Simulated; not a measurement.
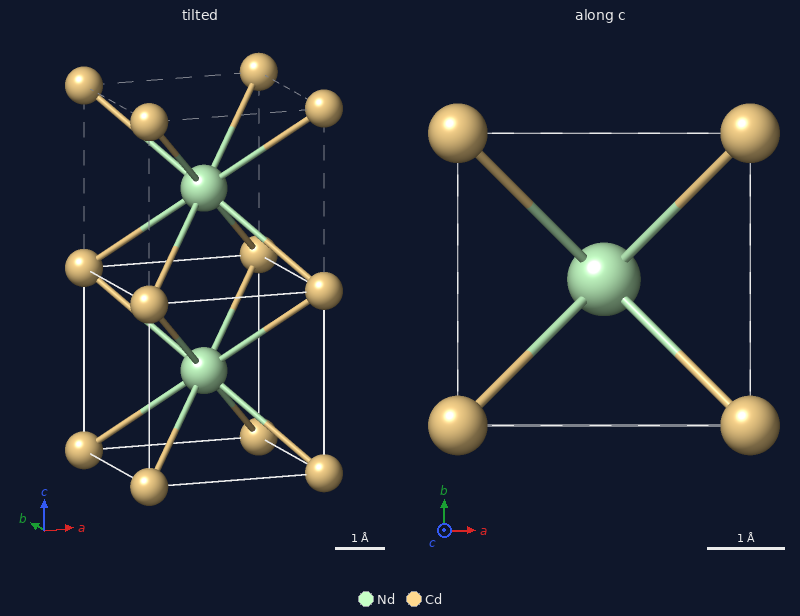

Ball-and-stick drawing of the structure, looking slightly off an axis and along the c axis. Shown are 1×1×2 repeats of the conventional unit cell, one of them outlined in solid lines.

Chemical formula NdCd. Space group: Pm-3m (No. 221). Lattice: primitive cubic. The prototype is caesium chloride (CsCl, B2) type. In the cell are 1 Nd, 1 Cd, which makes 1 formula unit. Each Nd atom is coordinated by eight Cd in a cubic arrangement at about 3.3 Å. The Cd atoms are each bonded to eight Nd in a cubic arrangement at about 3.3 Å. The bonds build a three-dimensional framework.

It goes back to a structure listed in the Materials Project. The cell was then strained or its atoms displaced on purpose. It was run through an electronic-structure code as a DFT input.

The run behind this (2 atoms in its input) took 98 s of wall time on one thread (processor not recorded). The program was a development build.
